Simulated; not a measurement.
Cell and atoms:

```
O Sn
1.0
     3.83606    0.00000    0.00000
     0.00000    9.51785    0.00000
     0.00000    0.00000   22.67347
O Sn
10 10
Direct
  0.49997 0.11873 0.33229
  0.50002 0.61872 0.33231
  0.99997 0.11940 0.41590
  0.00002 0.61940 0.41591
  0.49997 0.12373 0.49999
  0.50002 0.62371 0.50001
  0.99997 0.11941 0.58409
  0.00002 0.61939 0.58411
  0.49997 0.11875 0.66769
  0.50002 0.61871 0.66771
  0.99996 0.00541 0.33353
  0.00002 0.50540 0.33355
  0.49997 0.24142 0.41276
  0.50002 0.74141 0.41278
  0.99998 0.99967 0.49999
  0.00001 0.49965 0.50001
  0.49997 0.24143 0.58722
  0.50002 0.74140 0.58724
  0.99997 0.00543 0.66645
  0.00003 0.50538 0.66646
```

**Characterise the structure given above.**

The formula is SnO. The cell has 20 atoms, namely 10 Sn, 10 O. Sn takes three kinds of site: four a cell with three O in a trigonal pyramidal arrangement at 2.16 to 2.20 Å; four a cell with four O at 2.17 to 2.27 Å; two a cell with four O at 2.22 to 2.25 Å. O takes three kinds of site: four a cell with three Sn in a trigonal pyramidal arrangement at 2.17 to 2.20 Å; four a cell with four Sn in a distorted tetrahedral arrangement at 2.16 to 2.24 Å; two a cell with four Sn in a distorted tetrahedral arrangement at 2.25 to 2.27 Å. The bonds build SnO chains along [100].

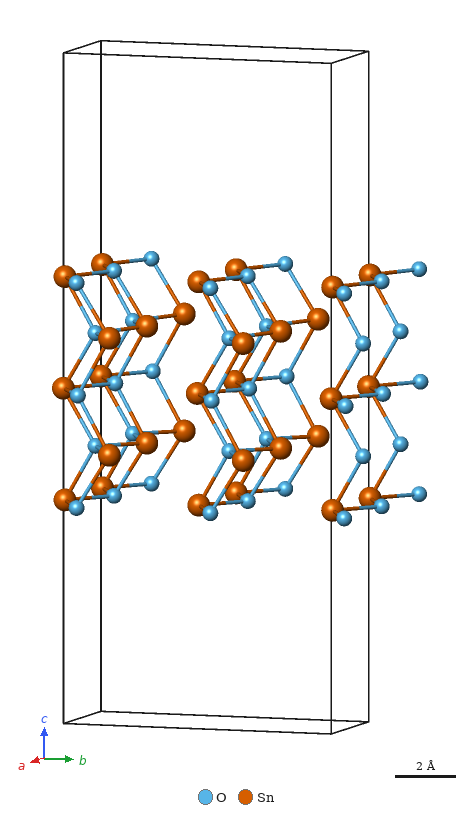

Structure drawing (ball-and-stick), viewed slightly off an axis. The frame is the simulation cell; atoms at its boundary are shown with their periodic copies. The bonded neighbours beyond the faces are included. Colours: tin orange, oxygen blue.

The structure comes from a structure as deposited in the Crystallography Open Database, from which, or from its relaxed cell, a slab was cut. The atoms were relaxed in a fixed cell with the program, DFT PBE+D3(BJ), scalar-relativistic, plane waves, PAW.

Cost: the PBE+D3(BJ) relaxation behind this (20 atoms in its input) took 13 min on 2 threads of Arm Neoverse V2, with a peak memory of 2.2 GiB. Command: `dft run input.yaml --threads 2 --pin off --max-ram 5120MiB --backend cpu --events-out ev --progress --plain --runs-dir out`. The host was shared, and the program was a development build.
